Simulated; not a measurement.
# Cd2TeSe: from the listed structure to its properties

Aim: for Cd2TeSe, find the equilibrium cell, see whether it has a gap, which orbitals make up the states near it and how charge is shared and get the carriers' masses.

Program: an electronic-structure code. Level of theory: DFT r2SCAN, scalar-relativistic, plane waves, PAW. These are calculated values, not measurements.

## (1) The system as given

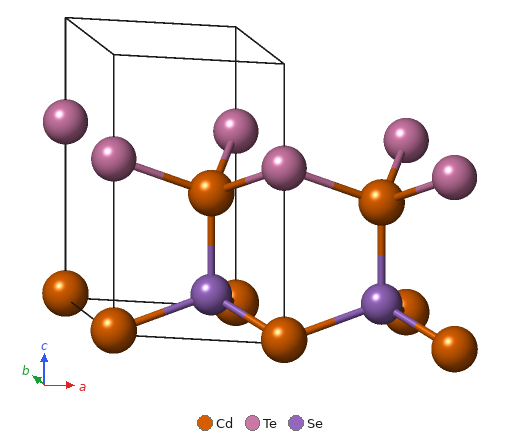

Start, viewed slightly off an axis; cadmium orange, tellurium pink, selenium purple. 2×1×1 cells are drawn. Atoms on the faces are drawn again on the opposite ones.

Structure file:

```
Cd Te Se
1.0
     4.49127    0.00000    0.00000
    -2.24564    3.88955    0.00000
     0.00000    0.00000    7.34133
Cd Te Se
2 1 1
Direct
  0.66667 0.33333 0.48370
  0.00000 0.00000 0.01511
  0.00000 0.00000 0.62789
  0.66667 0.33333 0.12131
```

Source of the structure: the Materials Project (structure only).

## (2) A first look at the start

input.yaml reads:

```yaml
crystal:
  lattice:
    - [4.4912704693, 0.0, 0.0]
    - [-2.2456352347, 3.8895543217, 0.0]
    - [0.0, 0.0, 7.34132967]
  atoms:
    - { symbol: Cd, position: [0.66666667, 0.33333333, 0.48369859] }
    - { symbol: Cd, position: [0.0, 0.0, 0.01510741] }
    - { symbol: Te, position: [0.0, 0.0, 0.62788681] }
    - { symbol: Se, position: [0.66666667, 0.33333333, 0.12130819] }
basis:
  ecutwfc: 500
kpoints:
  mp_grid: { grid: [6, 6, 4] }
hamiltonian:
  xc: r2scan
scf:
  occupations: { method: gaussian, width: 0.1 }
output:
  forces: true
  stress: true
  eigenvalues: true
```

Started as:

```
$ dft run input.yaml --threads 1 --pin off --max-ram 2560MiB --backend cpu --events-out ev --progress --plain --runs-dir out
```

The log of the run, shortened:

```text
[...]
SCF converged after 7 iterations
Free energy (F): -29011.889070 eV
[...]
E sigma→0 (E₀):  -29011.889070 eV
Entropy (-TS):   -0.000000 eV (-0.000 meV/atom)
Fermi energy:    7.318740 eV
[...]
--- Forces (eV/Å), atoms counted from 1 ---
  atom   1  Cd     0.00000000     0.00000000    -0.00771179
  atom   2  Cd     0.00000000    -0.00000000     0.00375967
  atom   3  Te    -0.00000000     0.00000000    -0.01088966
  atom   4  Se     0.00000000     0.00000000     0.01489292
[...]
--- Stress (GPa, compression-positive) ---
       -0.097402      -0.000000      -0.000000
        0.000000      -0.097402      -0.000000
       -0.000000      -0.000000      -0.087853
  P = ⅓ Tr σ = -0.0942 GPa (-0.942 kbar)
--- Band table (eV; the first three rows and the last of 24) ---
[...]
```

It took 10 s on 1 thread of Intel Xeon 6975P-C (Granite Rapids), shared host; peak memory 0.8 GiB.

From the probe: pressure -0.1 GPa, largest force 0.01 eV/Å, gap on this mesh 0.66 eV. The gap decides the next run's mesh: 9×9×4 points and a smearing of 0.02 eV.

## (3) The relaxation

input.yaml: that of step 2 with these lines changed.

```diff
@@ -13,3 +13,3 @@
 kpoints:
-  mp_grid: { grid: [6, 6, 4] }
+  mp_grid: { grid: [9, 9, 4] }
 hamiltonian:
@@ -17,3 +17,3 @@
 scf:
-  occupations: { method: gaussian, width: 0.1 }
+  occupations: { method: gaussian, width: 0.02 }
 output:
@@ -22 +22,6 @@
   eigenvalues: true
+relax:
+  adjacent_minimum: "off"
+  f_tol: 0.005
+  max_steps: 80
+  cell: { stress_tol: 0.05 }
```

Started as:

```
$ dft run input.yaml --threads 1 --pin off --max-ram 2560MiB --backend cpu --events-out ev --progress --plain --runs-dir out
```

The log of the run:

```text
Warning: RAYON_NUM_THREADS=1 ignored (pool sized by the plan → 1); use --threads N
Engine: dft, x86_64-unknown-linux-gnu
Pseudopotentials: kind: paw
Pseudopotential: Cd, paw, valence charge 20, recommended cutoff 500 eV (meta_gga), Cd.paw
Pseudopotential: Te, paw, valence charge 16, recommended cutoff 500 eV (meta_gga), Te.paw
Pseudopotential: Se, paw, valence charge 16, recommended cutoff 500 eV (meta_gga), Se.paw
Functional definition: r2SCAN
  parameter k0 = 0.174
  parameter k1 = 0.065
  parameter a1 = 4.9479
  exchange = r2scan_x(k0 = k0, k1 = k1, a1 = a1)
  correlation = r2scan_c
Crystal: 4 atoms, lattice volume = 128.246 Å³
Basis set: ecut = 500 eV, 3285 PW (Γ), exchange–correlation on 144×144×216 points (64 copies of the dense FFT grid, shifted against one another)
Bands: 44, of which v1, the nominal top of the filled ones, is band 36 counted from 1 (35 counted from 0)
Symmetry: 6 space group operations
Space group: P3m1 (ITA 156), of the structure as read, at distance tolerance 5.0e-5 Å
k-points: 43 of 324 (time reversal used)
Non-local potential: Cd, projectors of the file, l = 0: 3, l = 1: 2, l = 2: 2, l = 3: 1
Non-local potential: Te, projectors of the file, l = 0: 2, l = 1: 2, l = 2: 2, l = 3: 2
Non-local potential: Se, projectors of the file, l = 0: 2, l = 1: 2, l = 2: 3, l = 3: 1
PAW form: soft (Blöchl's): semilocal exchange-correlation on the pseudo side does not see the compensation charge
PAW frozen core: Cd, regenerated for the run's functional (the file was generated under x = pbe(κ = 0.804, μ = 0.2195149727645171), c = pbe(β = 0.06672455060314922))
PAW frozen core: Te, regenerated for the run's functional (the file was generated under x = pbe(κ = 0.804, μ = 0.2195149727645171), c = pbe(β = 0.06672455060314922))
PAW frozen core: Se, regenerated for the run's functional (the file was generated under x = pbe(κ = 0.804, μ = 0.2195149727645171), c = pbe(β = 0.06672455060314922))
PAW one-centre angular grid: Cd, 590 points (default); XC on 160 Gauss nodes
PAW one-centre angular grid: Te, 590 points (default); XC on 160 Gauss nodes
PAW one-centre angular grid: Se, 590 points (default); XC on 160 Gauss nodes
Initial density: superposition of atomic densities (neutral atoms: chi_scale 0, normalization atom), corrected by the library's trained network
Initial wavefunctions: pseudopotential atomic-orbital guess
Functional: x = r2scan, c = r2scan; τ floored in thin density (d = 2e-4 eV/Å³)
SCF iter   1: F=—  HF=-29011.877502 eV  |F-HF|=—  |Δ(HF+E_count)|=         —  Δρ=4.81e-3  dr2=1.91e-2  dr2_τ=2.54e-2  ethr=1.77e-3  ⟨swp⟩=7.5  Hψ=7675  notcnv=0  defer=1
preconditioner: auto → Resta (q_TF=auto, 2.478 Å⁻¹)  ε∞=3.6  [insulator: Δε(μ)=0.629 eV  Ē_g=12.295 eV  σ=0.020 eV  W_gap=1.00  n_scr=34 (ndim 8)  ℏωp=19.7 eV  f_vac=0.201  D(μ)=0.00/eV (n_scr^D=0)  ε∞_Penn≈3.6]
SCF iter   2: F=—  HF=-29011.890341 eV  |F-HF|=—  |Δ(HF+E_count)|=   1.28e-2  Δρ=2.61e-3  dr2=4.31e-3  dr2_τ=8.81e-4  ethr=2.65e-5  ⟨swp⟩=2.9  Hψ=3824  notcnv=0  defer=121
SCF iter   3: F=—  HF=-29011.892410 eV  |F-HF|=—  |Δ(HF+E_count)|=   2.07e-3  Δρ=8.31e-4  dr2=7.55e-4  dr2_τ=5.00e-5  ethr=5.98e-6  ⟨swp⟩=2.0  Hψ=2276  notcnv=0  defer=121
SCF iter   4: F=—  HF=-29011.892722 eV  |F-HF|=—  |Δ(HF+E_count)|=   3.12e-4  Δρ=1.75e-4  dr2=5.62e-5  dr2_τ=2.10e-6  ethr=1.05e-6  ⟨swp⟩=2.0  Hψ=3000  notcnv=0  defer=121
SCF iter   5: F=—  HF=-29011.892722 eV  |F-HF|=—  |Δ(HF+E_count)|=   2.68e-7  Δρ=6.40e-5  dr2=7.62e-6  dr2_τ=1.56e-7  ethr=7.80e-8  ⟨swp⟩=2.0  Hψ=2975  notcnv=0  defer=121
SCF iter   6: F=—  HF=-29011.892725 eV  |F-HF|=—  |Δ(HF+E_count)|=   3.67e-6  Δρ=2.38e-5  dr2=7.34e-7  dr2_τ=2.77e-8  ethr=1.06e-8  ⟨swp⟩=2.0  Hψ=2519  notcnv=0  defer=121
SCF iter   7: F=-29011.892726 eV  HF=-29011.892726 eV  |F-HF|=1.75e-8  |Δ(HF+E_count)|=   2.35e-7  Δρ=7.21e-6  dr2=7.95e-8  dr2_τ=2.71e-9  ethr=1.39e-10  ⟨swp⟩=10.2  Hψ=9361  notcnv=0
SCF 1 converged in 7 iterations: F = -29011.892726 eV  dr2 = 7.95e-8
relax step   1: F+E_penalty+E_count = -29011.89272560 eV  Δ(F+E_penalty+E_count) = +0.000e0 eV  max|allowed force component| = 1.376e-2 eV/Å  Δτ_max = 0.0000 Å  P = -0.101 GPa  Ω = 128.246 Å³  (7 SCF iters, dr2 threshold 1.00e-7 eV, accepted)
Crystal: 4 atoms, lattice volume = 127.809 Å³
Initial density: handed on by an earlier stage of this run
Initial wavefunctions: those handed on with the density
iter 1 solved again at ethr=1.79e-7 eV; its pass at ethr=3.10e-3 eV (dr2=1.29e-4 eV) is discarded
SCF iter   1: F=—  HF=-29011.891935 eV  |F-HF|=—  |Δ(HF+E_count)|=         —  Δρ=2.87e-4  dr2=1.21e-4  dr2_τ=9.07e-4  ethr=1.79e-7  ⟨swp⟩=2.6  Hψ=8633  notcnv=0
preconditioner: auto → Resta (q_TF=auto, 2.479 Å⁻¹)  ε∞=3.6  [insulator: Δε(μ)=0.665 eV  Ē_g=12.271 eV  σ=0.020 eV  W_gap=1.00  n_scr=34 (ndim 8)  ℏωp=19.7 eV  f_vac=0.199  D(μ)=0.00/eV (n_scr^D=0)  ε∞_Penn≈3.6]
SCF iter   2: F=—  HF=-29011.892890 eV  |F-HF|=—  |Δ(HF+E_count)|=   9.55e-4  Δρ=1.21e-4  dr2=1.94e-5  dr2_τ=1.27e-6  ethr=1.68e-7  ⟨swp⟩=2.0  Hψ=3706  notcnv=0
SCF iter   3: F=—  HF=-29011.892882 eV  |F-HF|=—  |Δ(HF+E_count)|=   7.73e-6  Δρ=5.63e-5  dr2=4.86e-6  dr2_τ=1.53e-7  ethr=2.69e-8  ⟨swp⟩=2.0  Hψ=3066  notcnv=0
SCF iter   4: F=—  HF=-29011.892883 eV  |F-HF|=—  |Δ(HF+E_count)|=   2.93e-7  Δρ=1.39e-5  dr2=4.83e-7  dr2_τ=1.23e-8  ethr=6.75e-9  ⟨swp⟩=2.0  Hψ=3010  notcnv=0
SCF iter   5: F=—  HF=-29011.892883 eV  |F-HF|=—  |Δ(HF+E_count)|=   6.26e-8  Δρ=4.39e-6  dr2=4.98e-8  dr2_τ=8.74e-10  ethr=6.71e-10  ⟨swp⟩=2.0  Hψ=3096  notcnv=0
SCF iter   6: F=-29011.892883 eV  HF=-29011.892883 eV  |F-HF|=5.31e-10  |Δ(HF+E_count)|=   1.19e-8  Δρ=1.59e-6  dr2=5.29e-9  dr2_τ=1.15e-10  ethr=4.44e-11  ⟨swp⟩=4.8  Hψ=6023  notcnv=0
SCF 2 converged in 6 iterations: F = -29011.892883 eV  dr2 = 5.29e-9
relax step   2: F+E_penalty+E_count = -29011.89288277 eV  Δ(F+E_penalty+E_count) = -1.572e-4 eV  max|allowed force component| = 2.065e-2 eV/Å  Δτ_max = 0.0034 Å  P = +0.060 GPa  Ω = 127.809 Å³  energy of the carried Pulay correction = +1.006e-4 eV  (6 SCF iters, dr2 threshold 3.20e-8 eV, accepted)
Crystal: 4 atoms, lattice volume = 127.955 Å³
iter 1 solved again at ethr=3.08e-8 eV; its pass at ethr=3.10e-3 eV (dr2=2.22e-5 eV) is discarded
SCF iter   1: F=—  HF=-29011.892785 eV  |F-HF|=—  |Δ(HF+E_count)|=         —  Δρ=1.30e-4  dr2=2.16e-5  dr2_τ=1.54e-4  ethr=3.08e-8  ⟨swp⟩=2.7  Hψ=8479  notcnv=0
preconditioner: auto → Resta (q_TF=auto, 2.479 Å⁻¹)  ε∞=3.6  [insulator: Δε(μ)=0.667 eV  Ē_g=12.262 eV  σ=0.020 eV  W_gap=1.00  n_scr=34 (ndim 8)  ℏωp=19.7 eV  f_vac=0.200  D(μ)=0.00/eV (n_scr^D=0)  ε∞_Penn≈3.6]
SCF iter   2: F=—  HF=-29011.892912 eV  |F-HF|=—  |Δ(HF+E_count)|=   1.26e-4  Δρ=5.88e-5  dr2=3.25e-6  dr2_τ=1.62e-7  ethr=3.00e-8  ⟨swp⟩=2.0  Hψ=3397  notcnv=0
SCF iter   3: F=—  HF=-29011.892911 eV  |F-HF|=—  |Δ(HF+E_count)|=   2.21e-7  Δρ=2.27e-5  dr2=5.09e-7  dr2_τ=3.16e-8  ethr=4.51e-9  ⟨swp⟩=2.0  Hψ=3078  notcnv=0
SCF iter   4: F=—  HF=-29011.892912 eV  |F-HF|=—  |Δ(HF+E_count)|=   2.02e-7  Δρ=6.31e-6  dr2=6.14e-8  dr2_τ=2.59e-9  ethr=7.07e-10  ⟨swp⟩=2.0  Hψ=3088  notcnv=0
SCF iter   5: F=-29011.892912 eV  HF=-29011.892912 eV  |F-HF|=1.64e-9  |Δ(HF+E_count)|=   3.21e-8  Δρ=1.91e-6  dr2=6.06e-9  dr2_τ=1.50e-10  ethr=3.70e-11  ⟨swp⟩=5.0  Hψ=6086  notcnv=0
SCF 3 converged in 5 iterations: F = -29011.892912 eV  dr2 = 6.06e-9
relax step   3: F+E_penalty+E_count = -29011.89291158 eV  Δ(F+E_penalty+E_count) = -2.881e-5 eV  max|allowed force component| = 2.313e-3 eV/Å  Δτ_max = 0.0023 Å  P = +0.003 GPa  Ω = 127.955 Å³  energy of the carried Pulay correction = +6.701e-5 eV  (5 SCF iters, dr2 threshold 2.67e-8 eV, accepted)
Initial wavefunctions: pseudopotential atomic-orbital guess (no wavefunctions were taken with the density)
iter 1 solved again at ethr=1.65e-7 eV; its pass at ethr=3.10e-3 eV (dr2=1.19e-4 eV) is discarded
SCF iter   1: F=—  HF=-29011.892830 eV  |F-HF|=—  |Δ(HF+E_count)|=         —  Δρ=4.30e-6  dr2=8.31e-9  dr2_τ=3.00e-8  ethr=1.65e-7  ⟨swp⟩=3.8  Hψ=12745  notcnv=0
eigensolver tolerance schedule: the retry pair's looser diagonalisation over-reported the residual by 14331.52 of it (diagonalisation noise at 3.26 of the residual, at the tolerance the schedule requests for it); recorded, not acted on — ethr = c·dr2/N_el stays at c = 1.0e-1
preconditioner: auto → Resta (q_TF=auto, 2.479 Å⁻¹)  ε∞=3.6  [insulator: Δε(μ)=0.665 eV  Ē_g=12.263 eV  σ=0.020 eV  W_gap=1.00  n_scr=34 (ndim 8)  ℏωp=19.7 eV  f_vac=0.200  D(μ)=0.00/eV (n_scr^D=0)  ε∞_Penn≈3.6]
SCF iter   2: F=—  HF=-29011.892841 eV  |F-HF|=—  |Δ(HF+E_count)|=   1.13e-5  Δρ=2.31e-6  dr2=3.78e-9  dr2_τ=6.91e-10  ethr=1.15e-11  ⟨swp⟩=4.0  Hψ=4426  notcnv=0
SCF iter   3: F=—  HF=-29011.892841 eV  |F-HF|=—  |Δ(HF+E_count)|=   2.60e-9  Δρ=8.18e-7  dr2=6.78e-10  dr2_τ=7.21e-11  ethr=5.25e-12  ⟨swp⟩=2.0  Hψ=2649  notcnv=0
SCF iter   4: F=—  HF=-29011.892841 eV  |F-HF|=—  |Δ(HF+E_count)|=  2.47e-10  Δρ=2.99e-7  dr2=1.04e-10  dr2_τ=7.70e-12  ethr=1.00e-12  ⟨swp⟩=2.0  Hψ=3225  notcnv=0
SCF iter   5: F=-29011.892841 eV  HF=-29011.892841 eV  |F-HF|=3.64e-12  |Δ(HF+E_count)|=  4.73e-11  Δρ=7.85e-8  dr2=9.54e-12  dr2_τ=4.32e-13  ethr=1.00e-12  ⟨swp⟩=4.1  Hψ=5967  notcnv=0
SCF 4 converged in 5 iterations: F = -29011.892841 eV  dr2 = 9.54e-12
relax step   4: F+E_penalty+E_count = -29011.89284125 eV  Δ(F+E_penalty+E_count) = +7.033e-5 eV  max|allowed force component| = 2.283e-3 eV/Å  Δτ_max = 0.0000 Å  P = +0.002 GPa  Ω = 127.955 Å³  stress off target by 2.83e-3 GPa  SCF on the basis re-selected at this cell (its energy is not comparable with the rows above)  (5 SCF iters)
basis re-selected at this cell: Δ(F+E_penalty+E_count) = +7.033e-5 eV, ΔP = -0.000 GPa vs the last step (what re-selecting the basis moved, of the pressure what is left beyond the Pulay correction that the steps carried, after the strain that the cell walked since its last selection, with what the two solves' SCF thresholds leave and, on support functions, any second-order correction that the steps lacked; it is no measure of the basis error at this ecutwfc). This SCF's stress stands 2.83e-3 GPa from its target on what of the cell is left free (relax.cell.stress_tol is 5.00e-2 GPa) and its largest allowed force component is 2.28e-3 eV/Å (relax.f_tol is 5.00e-3 eV/Å): within both
SCF converged after 5 iterations
Free energy (F): -29011.892841 eV
Harris-Foulkes:  -29011.892841 eV  (|F-HF|=3.64e-12)
Internal energy: -29011.892841 eV  (E = F + TS)
E sigma→0 (E₀):  -29011.892841 eV
Fermi energy:    7.347836 eV
--- Per-component energies (eV) ---
  E_band       = -1780.692655
  E_kinetic    = 1309.266246
  E_local      = -12010.455203  (includes V_loc(G=0)·N_el)
  E_nonlocal   = -836.130438
  E_hartree    = 5863.563012
  E_xc         = -549.680481
  E_vxc        = -708.672139  (∫ρ·V_xc dr)
  E_paw        = -14824.604651  (= ΣΔE_a)
  E_vpaw       = -1308.560977  (= ΣTr[D̂ρ^β])
  E_aug_tail   = -0.000233  (compensation charges beyond the density's cutoff)
  E_vtau       = 46.734081  (kinetic-family band-sum trace: ∫τ·v_τ [+ j·A + Jᵃ·Aᵃ] dr)
  E_ewald      = -7961.241637
  E_core_change = -2.609456  (= ΣΔE_core)
  E_smearing   = -0.000000  (= −TS)
  E_closure    = 0.000000  (closes the sum)
  Σ components = -29011.892841   (vs F -29011.892841, Δ=0.00e0)
--- Forces (eV/Å), atoms counted from 1 ---
  atom   1  Cd    -0.00000000     0.00000000    -0.00054909
  atom   2  Cd     0.00000000    -0.00000000    -0.00105151
  atom   3  Te     0.00000000    -0.00000000    -0.00067979
  atom   4  Se    -0.00000000     0.00000000     0.00228371
  max |Σ_I F_I| component: 3.33e-6 eV/Å
--- Stress (GPa, compression-positive) ---
        0.002832      -0.000000       0.000000
       -0.000000       0.002832       0.000000
       -0.000000       0.000000       0.001149
  P = ⅓ Tr σ = 0.0023 GPa (0.023 kbar)
--- Band table (eV; the first three rows and the last of 43) ---
  k-point 0: bands = ["-97.9364", "-97.7915", "-58.1060", "-58.0888", "-58.0888", "-57.9510", "-57.9510", "-57.9348", "-40.8023", "-40.8023", "-40.7916", "-40.7910", "-40.7910", "-29.6460", "-29.6375", "-29.6375", "-29.6196", "-29.6196", "-6.0560", "-4.2079", "-1.5725", "-1.5725", "-1.5361", "-1.4168", "-1.4168", "-1.3066", "-1.3066", "-1.1671", "-1.1671", "-0.9219", "2.5027", "5.8371", "5.8371", "6.6693", "7.0150", "7.0150", "7.6802", "9.4331", "12.4461", "12.4461", "12.7302", "13.6231", "13.6231", "14.7792"]
  k-point 1: bands = ["-97.9364", "-97.7915", "-58.1060", "-58.0888", "-58.0888", "-57.9510", "-57.9510", "-57.9348", "-40.8023", "-40.8023", "-40.7916", "-40.7910", "-40.7910", "-29.6460", "-29.6375", "-29.6375", "-29.6196", "-29.6196", "-6.0471", "-4.2124", "-1.5709", "-1.5709", "-1.4970", "-1.4228", "-1.4228", "-1.3020", "-1.3020", "-1.1678", "-1.1678", "-1.0785", "2.9904", "5.5773", "5.8899", "5.8899", "6.9432", "6.9432", "8.4970", "9.6710", "12.2790", "12.5383", "12.5383", "13.3421", "13.3421", "14.0787"]
  k-point 2: bands = ["-97.9364", "-97.7915", "-58.1060", "-58.0888", "-58.0888", "-57.9510", "-57.9510", "-57.9348", "-40.8023", "-40.8023", "-40.7916", "-40.7910", "-40.7910", "-29.6460", "-29.6375", "-29.6375", "-29.6196", "-29.6196", "-6.0381", "-4.2170", "-1.5692", "-1.5692", "-1.4286", "-1.4286", "-1.4011", "-1.2976", "-1.2976", "-1.2792", "-1.1687", "-1.1687", "4.1211", "4.1845", "5.9505", "5.9505", "6.8638", "6.8638", "8.9177", "9.9587", "12.1858", "12.7878", "12.7878", "12.9300", "12.9300", "13.2014"]
  k-point 42: bands = ["-97.9364", "-97.7915", "-58.1060", "-58.0889", "-58.0889", "-57.9510", "-57.9510", "-57.9348", "-40.8023", "-40.8023", "-40.7916", "-40.7910", "-40.7910", "-29.6456", "-29.6378", "-29.6376", "-29.6192", "-29.6191", "-5.8205", "-3.8881", "-1.4680", "-1.4589", "-1.3966", "-1.3441", "-1.3115", "-1.2916", "-1.1994", "-1.1898", "-0.9034", "-0.6346", "2.6497", "2.8144", "4.1895", "4.6309", "5.4954", "5.8708", "10.3354", "10.6233", "12.0860", "12.5757", "12.9093", "13.6681", "15.1418", "15.3245"]
--- Relaxed structure (3 steps of the walk, 3 accepted, 1 SCFs on fresh bases) ---
  F+E_penalty+E_count = -29011.89284125 eV   max|allowed force component| = 2.283e-3 eV/Å   (the final SCF, on the basis selected at the relaxed cell)
  cell:  # Å, volume = 127.9549 Å³
    - [4.486353471203325, 2.8835904147754857e-11, -3.1489033671686126e-20]
    - [-2.2431767356266348, 3.8852960764041593, -3.786798511839961e-19]
    - [-5.147126603300954e-20, -7.444552964253283e-19, 7.340731970925227]
  atoms:
    - { symbol: Cd, position: [0.6666666666666667, 0.3333333333333334, 0.4834930343552858] }
    - { symbol: Cd, position: [1.8504656276097455e-17, -1.8501646265241715e-17, 0.015119268296747037] }
    - { symbol: Te, position: [1.8501411043532597e-17, -1.8508800818297193e-17, 0.6278576971009934] }
    - { symbol: Se, position: [0.6666666666666667, 0.3333333333333334, 0.12153100024697379] }
```

It took 74 s on 1 thread of Intel Xeon 6975P-C (Granite Rapids), shared host; peak memory 0.88 GiB.

Relaxation path:

| step | E - E(step 1) (eV/cell) | largest force component (eV/Å) | pressure (GPa) | volume (Å³) |
| --- | --- | --- | --- | --- |
| 1 | 0.0000 | 0.0138 | -0.10 | 128.25 |
| 2 | -0.0002 | 0.0207 | 0.06 | 127.81 |
| 3 | -0.0002 | 0.0023 | 0.00 | 127.95 |
| 4 | -0.0001 | 0.0023 | 0.00 | 127.95 |

Step 1 is the start. Step 4 repeats the geometry before it on a plane-wave basis chosen anew for that cell, so its energy need not be comparable with the rows above.

|  | before | after | change |
| --- | --- | --- | --- |
| a (Å) | 4.491 | 4.486 | -0.1 % |
| b (Å) | 4.491 | 4.486 | -0.1 % |
| c (Å) | 7.341 | 7.341 | 0.0 % |
| volume (Å³/atom) | 32.06 | 31.99 | -0.2 % |
| shortest distance (Å) | 2.660 | 2.657 | -0.1 % |
| space group (0.01 Å) | P3m1 | P3m1 | same |

Forces and stress were held to the start's 6 operations: a distortion of lower symmetry was not tested.

[end of part 1 of 4]
